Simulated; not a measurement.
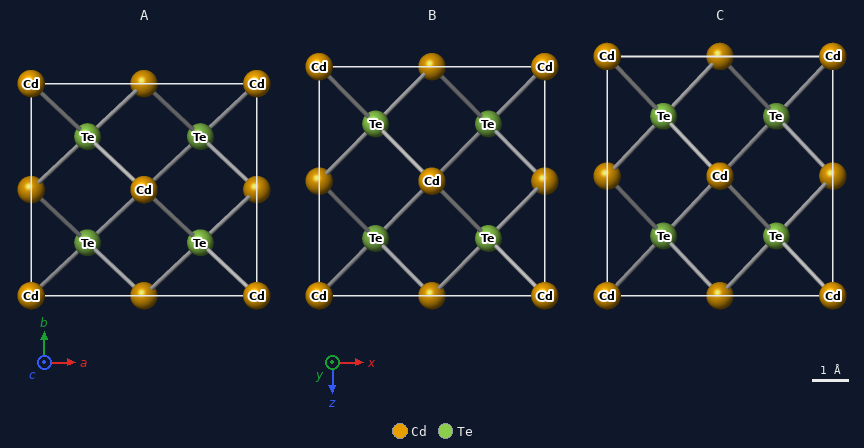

A scan of a crystal of CdTe (F-43m) along one coordinate. x, y and z are the Cartesian axes of the input. Style: ball-and-stick. Shown: the conventional cell (4 times the calculation's cell), along the c axis. Lengths and directions refer to the drawn axes.

These are results of DFT PBE, scalar-relativistic, plane waves, PAW, not measurements. Set-up: plane-wave cutoff 420 eV; k-point mesh 8 × 8 × 8; occupations gaussian; smearing width 0.05 eV; no spin polarisation. Energies (free energies at the smearing named) are counted from the cell as listed in its source, which wasn't relaxed.

Q: What is being scanned?

A: The cell is strained along z alone, with the atoms kept at their fractional coordinates. In the frames the strain is −0.06 (A), 0.015 (B), 0.06 (C). Their energies are 76.6 meV/atom, −11.6 meV/atom, −30.0 meV/atom.

Cost: 10 of the runs behind this (PBE single point; inputs of 2 atoms) needed 1.6 to 4.8 s of wall time each (median 3.5 s), on 1 to 2 threads of Arm Neoverse V2 or Intel Xeon 6975P-C (Granite Rapids). The hosts were shared, and the program was a development build.
